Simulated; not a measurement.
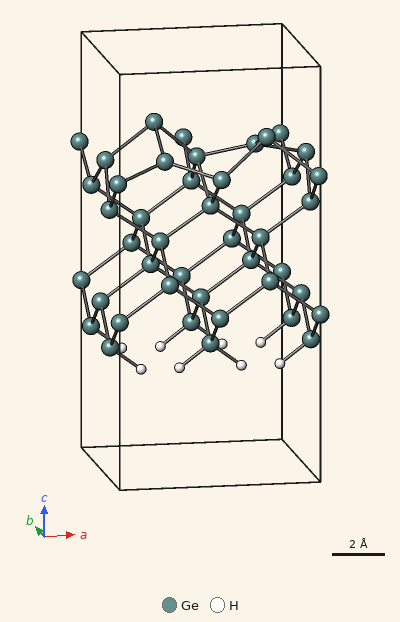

Fig. 1: The starting structure (ball-and-stick view of the cell of the calculation, with the vacuum cut short, seen slightly off an axis). An atom can appear more than once, as a periodic image.

# Geometry relaxation, with input and output: Ge₇H₂ (part 1 of 4)

- system: Ge₇H₂ (slab, 36 atoms in the cell)
- method: DFT LDA, scalar-relativistic, plane waves, PAW, no spin polarisation

The structure derives from an entry of the Crystallography Open Database. The input holds or restrains some coordinates.

Input
```yaml
crystal:
  lattice:
    - [7.9504584281, 0.0, 0.0]
    - [0.0, 7.9504584281, 0.0]
    - [0.0, 0.0, 22.1891745247]
  atoms:
    - { symbol: Ge, position: [0.5, 0.25, 0.2211186323] }
    - { symbol: Ge, position: [0.5, 0.75, 0.2211186323] }
    - { symbol: Ge, position: [0.0, 0.25, 0.2211186323] }
    - { symbol: Ge, position: [0.0, 0.75, 0.2211186323] }
    - { symbol: Ge, position: [0.5, 0.5, 0.2844583372] }
    - { symbol: Ge, position: [0.5, 0.0, 0.2844583372] }
    - { symbol: Ge, position: [0.0, 0.5, 0.2844583372] }
    - { symbol: Ge, position: [0.0, 0.0, 0.2844583372] }
    - { symbol: Ge, position: [0.75, 0.5, 0.3477980422] }
    - { symbol: Ge, position: [0.75, 0.0, 0.3477980422] }
    - { symbol: Ge, position: [0.25, 0.5, 0.3477980422] }
    - { symbol: Ge, position: [0.25, 0.0, 0.3477980422] }
    - { symbol: Ge, position: [0.75, 0.7476775629, 0.411881672] }
    - { symbol: Ge, position: [0.75, 0.2501367448, 0.4073601133] }
    - { symbol: Ge, position: [0.25, 0.7504445107, 0.4113394953] }
    - { symbol: Ge, position: [0.25, 0.2511612357, 0.4075871488] }
    - { symbol: Ge, position: [0.0008387696, 0.7441944211, 0.4751120745] }
    - { symbol: Ge, position: [-0.0017885028, 0.2547590447, 0.4677133769] }
    - { symbol: Ge, position: [0.4991612304, 0.7441944211, 0.4751120745] }
    - { symbol: Ge, position: [0.5017885028, 0.2547590447, 0.4677133769] }
    - { symbol: Ge, position: [-0.008502406, 0.0020794977, 0.5330199683] }
    - { symbol: Ge, position: [0.0224697433, 0.4937416578, 0.5382969348] }
    - { symbol: Ge, position: [0.508502406, 0.0020794977, 0.5330199683] }
    - { symbol: Ge, position: [0.4775302567, 0.4937416578, 0.5382969348] }
    - { symbol: Ge, position: [0.25, 0.1299489381, 0.5598296398] }
    - { symbol: Ge, position: [0.25, 0.4115587847, 0.6099016974] }
    - { symbol: Ge, position: [0.75, 0.0942280601, 0.5997139536] }
    - { symbol: Ge, position: [0.75, 0.3922460491, 0.5647934551] }
    - { symbol: H, position: [0.3457176665, 0.25, 0.179674859] }
    - { symbol: H, position: [0.6542823335, 0.25, 0.179674859] }
    - { symbol: H, position: [0.6539597756, 0.75, 0.1794212522] }
    - { symbol: H, position: [0.3460402244, 0.75, 0.1794212522] }
    - { symbol: H, position: [-0.1542823335, 0.25, 0.179674859] }
    - { symbol: H, position: [0.1542823335, 0.25, 0.179674859] }
    - { symbol: H, position: [0.1539597756, 0.75, 0.1794212522] }
    - { symbol: H, position: [-0.1539597756, 0.75, 0.1794212522] }
basis:
  ecutwfc: 420
kpoints:
  mp_grid: { grid: [3, 3, 1] }
hamiltonian:
  xc: lda
scf:
  occupations: { method: gaussian, width: 0.05 }
output:
  forces: true
  eigenvalues: true
  write_density: true
  write_potential: true
  elf: true
  volumetric_format: npy
relax:
  adjacent_minimum: "off"
  f_tol: 0.03
  max_steps: 30
  constraints:
    - { sites: [0, 1, 2, 3, 4, 5, 6, 7, 8, 9, 10, 11, 28, 29, 30, 31, 32, 33, 34, 35] }
    - { sites: [24, 26], fix: z }
efield:
  axis: 3
  dipole_correction: true
  ramp_width: 0.04
```

Run on 4 threads of Arm Neoverse V1, 24 GiB of memory available, shared host.

Launch command:
```bash
dft run input.yaml --threads 4 --pin off --max-ram 12288MiB --backend cpu --events-out ev --progress --plain --runs-dir out
```

Log
```
Engine: dft, aarch64-unknown-linux-gnu
Pseudopotentials: kind: paw
Pseudopotential: Ge, paw, valence charge 14, recommended cutoff 420 eV (normal), Ge.paw
Pseudopotential: H, paw, valence charge 1, recommended cutoff 420 eV (normal), H.paw
Functional definition: SPW92
  exchange = slater_x
  correlation = pw_c
Crystal: 36 atoms, lattice volume = 1402.573 Å³
Basis set: ecut = 420 eV, 27467 PW (Γ)
Bands: 240, of which v1, the nominal top of the filled ones, is band 200 counted from 1 (199 counted from 0)
Symmetry: 2 space group operations
Space group: Pm (ITA 6), of the structure as read, at distance tolerance 1.1e-4 Å
k-points: 4 of 9 (time reversal used)
Non-local potential: Ge, projectors of the file, l = 0: 2, l = 1: 2, l = 2: 3, l = 3: 1
Non-local potential: H, projectors of the file, l = 0: 2, l = 1: 1
PAW form: soft (Blöchl's): semilocal exchange-correlation on the pseudo side does not see the compensation charge
PAW frozen core: Ge, regenerated for the run's functional, and the local potential with it (the file was generated under x = pbe(κ = 0.804, μ = 0.2195149727645171), c = pbe(β = 0.06672455060314922))
PAW one-centre angular grid: Ge, 590 points (default); XC on 64 Gauss nodes
PAW one-centre angular grid: H, 110 points (default); XC on 64 Gauss nodes
Initial density: superposition of atomic densities (neutral atoms: chi_scale 0, normalization atom), corrected by the library's trained network
Initial wavefunctions: pseudopotential atomic-orbital guess
Functional: x = slater, c = lda
SCF iter   1: F=—  HF=-118157.666793 eV  |F-HF|=—  |Δ(HF+E_count)|=         —  Δρ=4.80e-3  dr2=8.15e-1  ethr=1.77e-3  p=-0.159 e·Å  D=-2.05e-2 V/Å  ΔV_dip=0.46 eV  dr2_dipole=2.02e-1  V_vac-E_F(+/−)=5.20/4.75 eV  ⟨swp⟩=6.2  Hψ=3484  notcnv=0  defer=32
efield: sawtooth ramp at fractional position 0.8747 (placed from the atoms, in the widest stretch of the axis that holds none; the zero of the levels goes with the place), width 0.0400; the density the first Hamiltonian is built on has a dipole p = -0.159 e·Å; the dipole correction subtracts the counter field D = -2.05e-2 V/Å, which shifts the + side's vacuum level by +0.46 eV against the − side's; the planar-averaged density in the ramp window peaks in size at 4.7e-5 e/Å³
preconditioner: auto → LDOS  [insulator: Δε(μ)=0.058 eV  Ē_g=22.006 eV  σ=0.050 eV  W_gap=0.58  n_scr=242 (ndim 8)  ℏωp=19.8 eV  f_vac=0.512  D(μ)=14.22/eV (n_scr^D=56)  ε∞_Penn≈1.8  β→1.0]
SCF iter   2: F=—  HF=-118157.597419 eV  |F-HF|=—  |Δ(HF+E_count)|=   6.94e-2  Δρ=2.67e-3  dr2=2.64e-1  ethr=2.04e-4  p=-0.211 e·Å  D=-2.73e-2 V/Å  ΔV_dip=0.61 eV  dr2_dipole=3.67e-2  V_vac-E_F(+/−)=5.04/4.44 eV  ⟨swp⟩=3.0  Hψ=1382  notcnv=0  defer=132
SCF iter   3: F=—  HF=-118157.524086 eV  |F-HF|=—  |Δ(HF+E_count)|=   7.33e-2  Δρ=7.88e-4  dr2=8.08e-2  ethr=6.59e-5  p=-0.098 e·Å  D=-1.27e-2 V/Å  ΔV_dip=0.28 eV  dr2_dipole=2.26e-2  V_vac-E_F(+/−)=5.05/4.77 eV  ⟨swp⟩=3.8  Hψ=1879  notcnv=0  defer=132
SCF iter   4: F=—  HF=-118157.516886 eV  |F-HF|=—  |Δ(HF+E_count)|=   7.20e-3  Δρ=4.36e-4  dr2=2.47e-2  ethr=2.02e-5  p=-0.102 e·Å  D=-1.32e-2 V/Å  ΔV_dip=0.29 eV  dr2_dipole=9.17e-3  V_vac-E_F(+/−)=5.02/4.73 eV  ⟨swp⟩=2.0  Hψ=1140  notcnv=0  defer=128
SCF iter   5: F=—  HF=-118157.514999 eV  |F-HF|=—  |Δ(HF+E_count)|=   1.89e-3  Δρ=2.76e-4  dr2=6.03e-3  ethr=6.17e-6  p=-0.089 e·Å  D=-1.15e-2 V/Å  ΔV_dip=0.25 eV  dr2_dipole=1.13e-3  V_vac-E_F(+/−)=4.99/4.74 eV  ⟨swp⟩=2.0  Hψ=1172  notcnv=0  defer=128
SCF iter   6: F=—  HF=-118157.514654 eV  |F-HF|=—  |Δ(HF+E_count)|=   3.44e-4  Δρ=1.79e-4  dr2=2.28e-3  ethr=1.51e-6  p=-0.083 e·Å  D=-1.07e-2 V/Å  ΔV_dip=0.24 eV  dr2_dipole=4.86e-5  V_vac-E_F(+/−)=4.98/4.74 eV  ⟨swp⟩=2.0  Hψ=1245  notcnv=0  defer=128
SCF iter   7: F=—  HF=-118157.514460 eV  |F-HF|=—  |Δ(HF+E_count)|=   1.94e-4  Δρ=1.18e-4  dr2=9.65e-4  ethr=5.70e-7  p=-0.083 e·Å  D=-1.07e-2 V/Å  ΔV_dip=0.24 eV  dr2_dipole=1.16e-5  V_vac-E_F(+/−)=4.98/4.74 eV  ⟨swp⟩=2.0  Hψ=946  notcnv=0  defer=128
SCF iter   8: F=—  HF=-118157.514345 eV  |F-HF|=—  |Δ(HF+E_count)|=   1.15e-4  Δρ=6.31e-5  dr2=2.20e-4  ethr=2.41e-7  p=-0.083 e·Å  D=-1.07e-2 V/Å  ΔV_dip=0.24 eV  dr2_dipole=2.19e-6  V_vac-E_F(+/−)=4.98/4.74 eV  ⟨swp⟩=2.0  Hψ=1002  notcnv=0  defer=128
SCF iter   9: F=—  HF=-118157.514317 eV  |F-HF|=—  |Δ(HF+E_count)|=   2.76e-5  Δρ=3.30e-5  dr2=5.15e-5  ethr=5.50e-8  p=-0.084 e·Å  D=-1.08e-2 V/Å  ΔV_dip=0.24 eV  dr2_dipole=3.12e-7  V_vac-E_F(+/−)=4.98/4.74 eV  ⟨swp⟩=2.0  Hψ=1168  notcnv=0  defer=128
SCF iter  10: F=-118157.514305 eV  HF=-118157.514314 eV  |F-HF|=9.75e-6  |Δ(HF+E_count)|=   2.75e-6  Δρ=1.80e-5  dr2=1.33e-5  ethr=5.62e-9  p=-0.084 e·Å  D=-1.09e-2 V/Å  ΔV_dip=0.24 eV  dr2_dipole=2.23e-7  V_vac-E_F(+/−)=4.98/4.74 eV  ⟨swp⟩=19.5  Hψ=9256  notcnv=0
SCF 1 converged in 10 iterations: F = -118157.514305 eV  dr2 = 1.33e-5
  greatest PAW one-centre occupation: 0.998 electrons in one spin orbital (limit 2), on the Ge atom at site 24 (counted from 0), in its partial waves of l = 2
relax step   1: F+E_penalty+E_count = -118157.51430453 eV  Δ(F+E_penalty+E_count) = +0.000e0 eV  max|allowed force component| = 5.606e-1 eV/Å  Δτ_max = 0.0000 Å  (10 SCF iters, dr2 threshold 2.25e-5 eV, accepted)
Initial density: handed on by an earlier stage of this run
Initial wavefunctions: those handed on with the density
iter 1 solved again at ethr=1.57e-5 eV; its pass at ethr=3.10e-3 eV (dr2=6.30e-2 eV) is discarded
SCF iter   1: F=—  HF=-118157.603649 eV  |F-HF|=—  |Δ(HF+E_count)|=         —  Δρ=1.83e-3  dr2=6.42e-2  ethr=1.57e-5  p=-0.084 e·Å  D=-1.09e-2 V/Å  ΔV_dip=0.24 eV  dr2_dipole=4.82e-4  V_vac-E_F(+/−)=4.99/4.75 eV  ⟨swp⟩=2.0  Hψ=2735  notcnv=0  defer=125
efield: sawtooth ramp at fractional position 0.8747 (handed on by an earlier solve), width 0.0400; the density the first Hamiltonian is built on has a dipole p = -0.084 e·Å; the dipole correction subtracts the counter field D = -1.09e-2 V/Å, which shifts the + side's vacuum level by +0.24 eV against the − side's; the planar-averaged density in the ramp window peaks in size at 3.6e-6 e/Å³
preconditioner: auto → LDOS  [insulator: Δε(μ)=0.059 eV  Ē_g=22.008 eV  σ=0.050 eV  W_gap=0.56  n_scr=242 (ndim 8)  ℏωp=19.8 eV  f_vac=0.511  D(μ)=12.45/eV (n_scr^D=56)  ε∞_Penn≈1.8  β→1.0]
SCF iter   2: F=—  HF=-118157.593386 eV  |F-HF|=—  |Δ(HF+E_count)|=   1.03e-2  Δρ=6.44e-4  dr2=1.23e-2  ethr=1.57e-5  p=-0.095 e·Å  D=-1.22e-2 V/Å  ΔV_dip=0.27 eV  dr2_dipole=4.05e-6  V_vac-E_F(+/−)=5.02/4.75 eV  ⟨swp⟩=2.2  Hψ=1626  notcnv=0  defer=125
SCF iter   3: F=—  HF=-118157.591942 eV  |F-HF|=—  |Δ(HF+E_count)|=   1.44e-3  Δρ=3.74e-4  dr2=6.33e-3  ethr=3.07e-6  p=-0.094 e·Å  D=-1.21e-2 V/Å  ΔV_dip=0.27 eV  dr2_dipole=5.61e-5  V_vac-E_F(+/−)=5.02/4.75 eV  ⟨swp⟩=2.0  Hψ=1641  notcnv=0  defer=125
SCF iter   4: F=—  HF=-118157.590913 eV  |F-HF|=—  |Δ(HF+E_count)|=   1.03e-3  Δρ=1.61e-4  dr2=1.24e-3  ethr=1.58e-6  p=-0.096 e·Å  D=-1.24e-2 V/Å  ΔV_dip=0.27 eV  dr2_dipole=8.28e-6  V_vac-E_F(+/−)=5.02/4.75 eV  ⟨swp⟩=2.0  Hψ=1720  notcnv=0  defer=125
SCF iter   5: F=—  HF=-118157.590740 eV  |F-HF|=—  |Δ(HF+E_count)|=   1.73e-4  Δρ=6.95e-5  dr2=2.09e-4  ethr=3.10e-7  p=-0.097 e·Å  D=-1.25e-2 V/Å  ΔV_dip=0.28 eV  dr2_dipole=1.16e-7  V_vac-E_F(+/−)=5.02/4.75 eV  ⟨swp⟩=2.0  Hψ=1669  notcnv=0  defer=125
SCF iter   6: F=—  HF=-118157.590716 eV  |F-HF|=—  |Δ(HF+E_count)|=   2.46e-5  Δρ=3.16e-5  dr2=6.53e-5  ethr=5.23e-8  p=-0.097 e·Å  D=-1.25e-2 V/Å  ΔV_dip=0.28 eV  dr2_dipole=9.43e-9  V_vac-E_F(+/−)=5.03/4.75 eV  ⟨swp⟩=2.0  Hψ=1045  notcnv=0  defer=125
SCF iter   7: F=—  HF=-118157.590711 eV  |F-HF|=—  |Δ(HF+E_count)|=   4.35e-6  Δρ=2.06e-5  dr2=2.91e-5  ethr=1.63e-8  p=-0.097 e·Å  D=-1.25e-2 V/Å  ΔV_dip=0.28 eV  dr2_dipole=2.38e-10  V_vac-E_F(+/−)=5.03/4.75 eV  ⟨swp⟩=2.0  Hψ=1021  notcnv=0  defer=125
SCF iter   8: F=-118157.590700 eV  HF=-118157.590707 eV  |F-HF|=6.92e-6  |Δ(HF+E_count)|=   3.80e-6  Δρ=1.22e-5  dr2=8.59e-6  ethr=4.91e-9  p=-0.097 e·Å  D=-1.25e-2 V/Å  ΔV_dip=0.28 eV  dr2_dipole=1.22e-8  V_vac-E_F(+/−)=5.03/4.75 eV  ⟨swp⟩=18.0  Hψ=9411  notcnv=0
SCF 2 converged in 8 iterations: F = -118157.590700 eV  dr2 = 8.59e-6
[... from here on the iterations of each SCF are left out, up to the last one ...]
relax step   2: F+E_penalty+E_count = -118157.59070050 eV  Δ(F+E_penalty+E_count) = -7.640e-2 eV  max|allowed force component| = 1.197e-1 eV/Å  Δτ_max = 0.0982 Å  (8 SCF iters, dr2 threshold 1.96e-5 eV, accepted)
efield: sawtooth ramp at fractional position 0.8747 (handed on by an earlier solve), width 0.0400; the density the first Hamiltonian is built on has a dipole p = -0.097 e·Å; the dipole correction subtracts the counter field D = -1.25e-2 V/Å, which shifts the + side's vacuum level by +0.28 eV against the − side's; the planar-averaged density in the ramp window peaks in size at 3.7e-6 e/Å³
preconditioner: auto → LDOS  [insulator: Δε(μ)=0.057 eV  Ē_g=22.002 eV  σ=0.050 eV  W_gap=0.54  n_scr=242 (ndim 8)  ℏωp=19.8 eV  f_vac=0.511  D(μ)=12.10/eV (n_scr^D=48)  ε∞_Penn≈1.8  β→1.0]
SCF 3 converged in 9 iterations: F = -118157.598426 eV  dr2 = 6.93e-8
relax step   3: F+E_penalty+E_count = -118157.59842614 eV  Δ(F+E_penalty+E_count) = -7.726e-3 eV  max|allowed force component| = 7.284e-2 eV/Å  Δτ_max = 0.0240 Å  (9 SCF iters, accepted)
efield: sawtooth ramp at fractional position 0.8747 (handed on by an earlier solve), width 0.0400; the density the first Hamiltonian is built on has a dipole p = -0.096 e·Å; the dipole correction subtracts the counter field D = -1.24e-2 V/Å, which shifts the + side's vacuum level by +0.28 eV against the − side's; the planar-averaged density in the ramp window peaks in size at 8.1e-6 e/Å³
preconditioner: auto → LDOS  [insulator: Δε(μ)=0.070 eV  Ē_g=22.010 eV  σ=0.050 eV  W_gap=0.59  n_scr=242 (ndim 8)  ℏωp=19.8 eV  f_vac=0.511  D(μ)=9.70/eV (n_scr^D=30)  ε∞_Penn≈1.8  β→1.0]
SCF 4 converged in 9 iterations: F = -118157.594019 eV  dr2 = 2.59e-8
relax step   4: F+E_penalty+E_count = -118157.59401890 eV  Δ(F+E_penalty+E_count) = +4.407e-3 eV  max|allowed force component| = 1.409e-1 eV/Å  Δτ_max = 0.0681 Å  (9 SCF iters, rejected (line search))
SCF iter   1: F=—  HF=-118157.602766 eV  |F-HF|=—  |Δ(HF+E_count)|=         —  Δρ=7.34e-4  dr2=6.64e-3  ethr=1.91e-5  p=-0.096 e·Å  D=-1.24e-2 V/Å  ΔV_dip=0.27 eV  dr2_dipole=9.16e-5  V_vac-E_F(+/−)=5.02/4.75 eV  ⟨swp⟩=3.0  Hψ=1466  notcnv=0  defer=125
efield: sawtooth ramp at fractional position 0.8747 (handed on by an earlier solve), width 0.0400; the density the first Hamiltonian is built on has a dipole p = -0.096 e·Å; the dipole correction subtracts the counter field D = -1.24e-2 V/Å, which shifts the + side's vacuum level by +0.27 eV against the − side's; the planar-averaged density in the ramp window peaks in size at 4.5e-6 e/Å³
preconditioner: auto → LDOS  [metal: Δε(μ)=0.043 eV  Ē_g=22.005 eV  σ=0.050 eV  W_gap=0.41  n_scr=242 (ndim 8)  ℏωp=19.8 eV  f_vac=0.511  D(μ)=11.57/eV (n_scr^D=48)  β→1.0]
SCF iter   2: F=—  HF=-118157.601944 eV  |F-HF|=—  |Δ(HF+E_count)|=   8.22e-4  Δρ=2.78e-4  dr2=2.28e-3  ethr=1.66e-6  p=-0.095 e·Å  D=-1.22e-2 V/Å  ΔV_dip=0.27 eV  dr2_dipole=7.13e-5  V_vac-E_F(+/−)=5.02/4.74 eV  ⟨swp⟩=2.0  Hψ=1906  notcnv=0  defer=125
SCF iter   3: F=—  HF=-118157.601421 eV  |F-HF|=—  |Δ(HF+E_count)|=   5.23e-4  Δρ=1.01e-4  dr2=4.41e-4  ethr=5.71e-7  p=-0.096 e·Å  D=-1.24e-2 V/Å  ΔV_dip=0.28 eV  dr2_dipole=1.19e-5  V_vac-E_F(+/−)=5.02/4.74 eV  ⟨swp⟩=2.0  Hψ=1637  notcnv=0  defer=125
SCF iter   4: F=—  HF=-118157.601324 eV  |F-HF|=—  |Δ(HF+E_count)|=   9.67e-5  Δρ=3.99e-5  dr2=7.13e-5  ethr=1.10e-7  p=-0.096 e·Å  D=-1.24e-2 V/Å  ΔV_dip=0.28 eV  dr2_dipole=6.22e-6  V_vac-E_F(+/−)=5.02/4.74 eV  ⟨swp⟩=2.0  Hψ=1055  notcnv=0  defer=125
SCF iter   5: F=—  HF=-118157.601550 eV  |F-HF|=—  |Δ(HF+E_count)|=   2.26e-4  Δρ=1.89e-5  dr2=2.07e-5  ethr=1.78e-8  p=-0.096 e·Å  D=-1.24e-2 V/Å  ΔV_dip=0.28 eV  dr2_dipole=1.98e-6  V_vac-E_F(+/−)=5.02/4.74 eV  ⟨swp⟩=2.0  Hψ=1633  notcnv=0  defer=125
SCF iter   6: F=—  HF=-118157.601547 eV  |F-HF|=—  |Δ(HF+E_count)|=   2.43e-6  Δρ=6.92e-6  dr2=2.46e-6  ethr=5.17e-9  p=-0.096 e·Å  D=-1.24e-2 V/Å  ΔV_dip=0.28 eV  dr2_dipole=3.39e-7  V_vac-E_F(+/−)=5.02/4.74 eV  ⟨swp⟩=2.0  Hψ=1044  notcnv=0  defer=125
SCF iter   7: F=—  HF=-118157.601547 eV  |F-HF|=—  |Δ(HF+E_count)|=   1.35e-7  Δρ=3.55e-6  dr2=5.53e-7  ethr=6.15e-10  p=-0.096 e·Å  D=-1.24e-2 V/Å  ΔV_dip=0.28 eV  dr2_dipole=4.21e-8  V_vac-E_F(+/−)=5.02/4.74 eV  ⟨swp⟩=2.0  Hψ=1069  notcnv=0  defer=125
SCF iter   8: F=—  HF=-118157.601547 eV  |F-HF|=—  |Δ(HF+E_count)|=   8.74e-8  Δρ=1.64e-6  dr2=1.20e-7  ethr=1.38e-10  p=-0.096 e·Å  D=-1.24e-2 V/Å  ΔV_dip=0.28 eV  dr2_dipole=6.14e-9  V_vac-E_F(+/−)=5.02/4.74 eV  ⟨swp⟩=2.0  Hψ=1042  notcnv=0  defer=125
SCF iter   9: F=-118157.601547 eV  HF=-118157.601547 eV  |F-HF|=1.82e-8  |Δ(HF+E_count)|=   2.92e-9  Δρ=7.56e-7  dr2=2.65e-8  ethr=2.50e-11  p=-0.096 e·Å  D=-1.24e-2 V/Å  ΔV_dip=0.28 eV  dr2_dipole=1.63e-10  V_vac-E_F(+/−)=5.02/4.74 eV  ⟨swp⟩=15.0  Hψ=6703  notcnv=0
SCF 5 converged in 9 iterations: F = -118157.601547 eV  dr2 = 2.65e-8
relax step   5: F+E_penalty+E_count = -118157.60154728 eV  Δ(F+E_penalty+E_count) = -3.121e-3 eV  max|allowed force component| = 1.115e-2 eV/Å  Δτ_max = 0.0330 Å  (9 SCF iters, accepted)
```

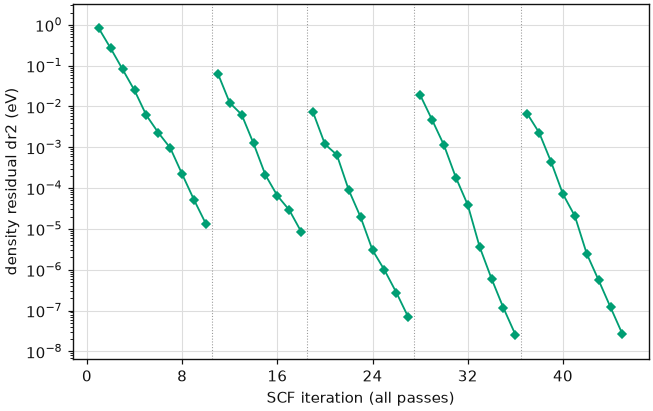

Fig. 2: Convergence of the self-consistent field: density residual dr2 against the SCF iteration. The dotted lines part the SCF passes of the relaxation: geometry steps, rejected trials and re-solves on a re-selected basis. The 5 passes take 8 to 10 iterations each, 45 in all.

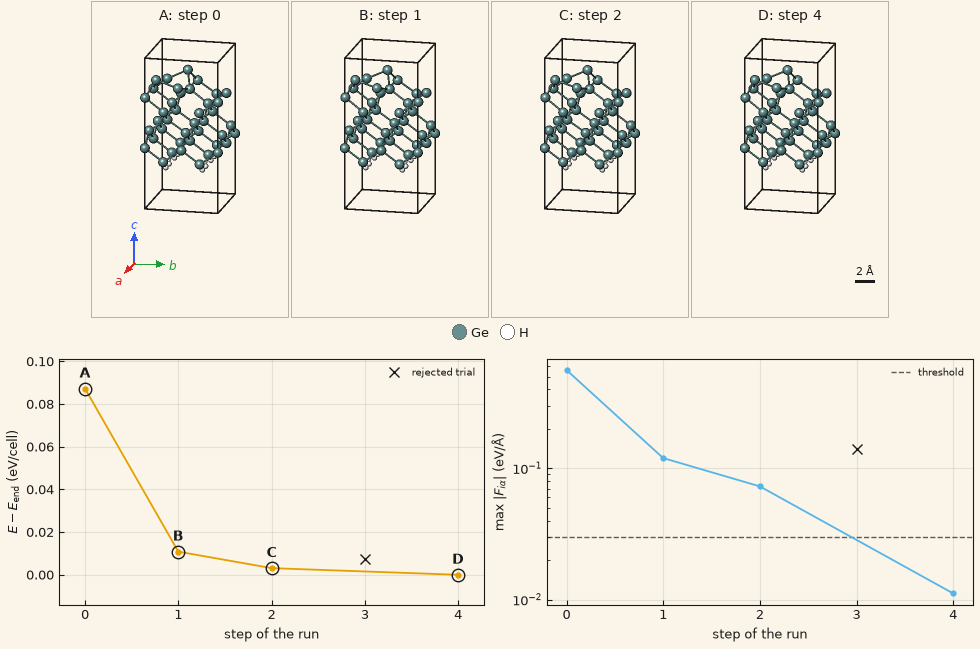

Fig. 3: Frames of the restrained relaxation (ball-and-stick view of the cell of the calculation, with the vacuum cut short, seen slightly off an axis) above the curves, on which the letters mark them (the first geometry is step 0 here and step 1 in the log).

Timing: the LDA relaxation behind this (36 atoms in its input) needed 6.1 min on 4 threads of Arm Neoverse V1. The machine was shared, so the time is rough. The program was a development build.
